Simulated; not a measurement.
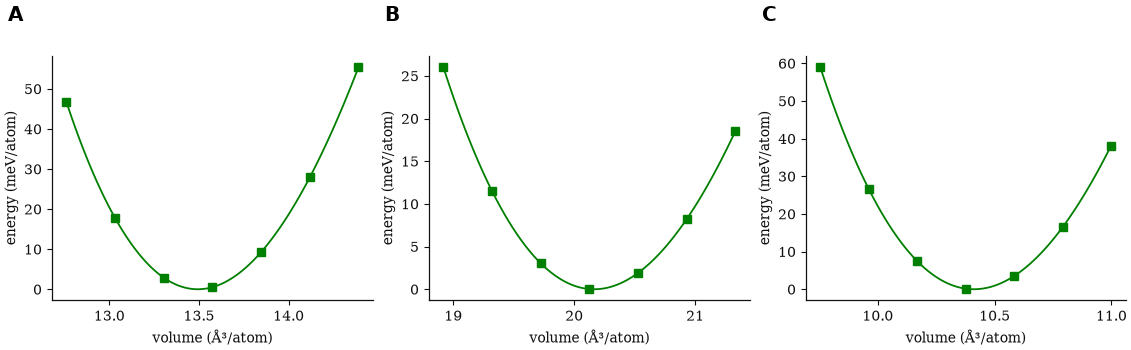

Each panel shows the energy against volume for one of these solids: Ru, P6_3/mmc (No. 194); Si, P6_3/mmc (No. 194); WC, P-6m2 (No. 187).

Method: plane-wave DFT, no spin polarisation; energies at scaled volumes of the given cell, shape and fractions fixed, counted from the fit's minimum, third-order Birch-Murnaghan fit. Level: r2SCAN.

Question: Which panel belongs to which solid?

Answer: A is Ru (energy from 0.52 meV/atom to 55.40 meV/atom, V0 13.49 Å³/atom, B0 338 GPa); B is Si (energy from 0.02 meV/atom to 26.01 meV/atom, V0 20.16 Å³/atom, B0 96.8 GPa); C is WC (energy from 0.15 meV/atom to 58.97 meV/atom, V0 10.41 Å³/atom, B0 406 GPa).

For Ru, limits of the calculation: shape and atomic fractions are frozen while scaling, which makes layered, chain and framework solids too stiff.

For Si, limits of the calculation: shape and atomic fractions are frozen while scaling, which makes layered, chain and framework solids too stiff.

For WC, limits of the calculation: shape and atomic fractions are frozen while scaling, which makes layered, chain and framework solids too stiff.

Time and hardware: 3 timed runs behind this (r2SCAN equation of state; inputs of 2 to 4 atoms) needed 13 to 22 s of wall time each, on 1 to 2 threads of various Arm Neoverse and Intel Xeon processors. The hosts were shared with other jobs. The program was a development build.
